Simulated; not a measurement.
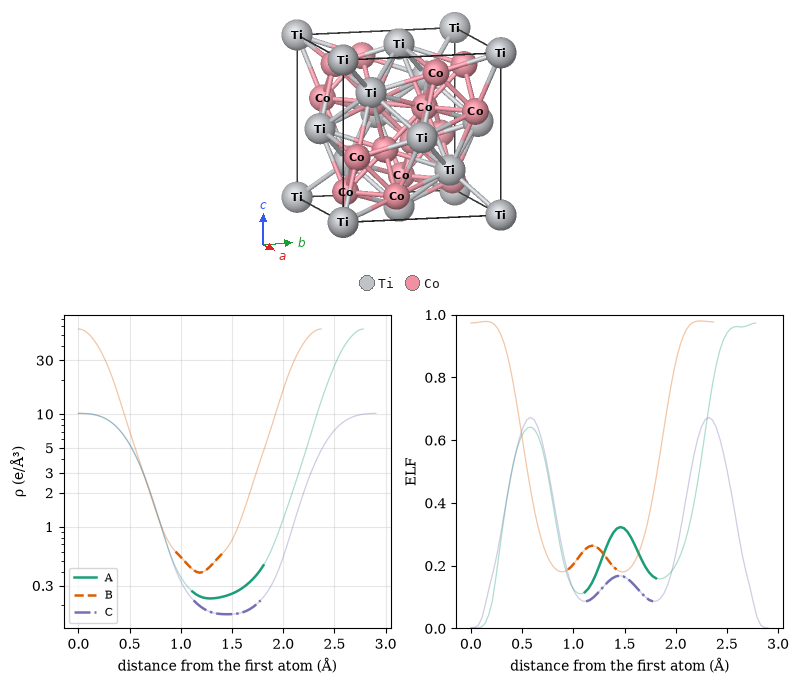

The picture shows: TiCo₂. Valence charge density (pseudo) and ELF along straight lines between neighbouring atoms. Thin, pale parts lie inside the atomic spheres. The structure is drawn too.

Space group Fd-3m; spin-polarised.

Computed with DFT r2SCAN, scalar-relativistic, plane waves, PAW.

Core electrons are frozen (PAW), and the valence fields are smoothed inside the atomic spheres.

Question: Which curve belongs to which contact (Co–Co, Ti–Co and Ti–Ti)? The first atom named is at distance zero.

Answer: Curve A: Ti–Co (2.78 Å): ρ is about 0.24 e/Å³ halfway; the ELF is about 0.30 at the midpoint. Curve B: Co–Co (2.37 Å): the density is about 0.39 e/Å³ at the midpoint; the ELF is about 0.25 at the midpoint (no shared electron pair shows on this line). Curve C: Ti–Ti (2.90 Å): ρ at the midpoint is about 0.17 e/Å³; the ELF is about 0.15 at the midpoint (no shared electron pair shows on this line).

Cost: the r2SCAN single point behind this (6 atoms in its input) took 4.7 min of wall time on one thread of Intel Xeon at 2.5 GHz (Skylake/Cascade Lake), with a peak memory of 0.88 GiB. The host was shared, so the time is rough. The program was a development build.
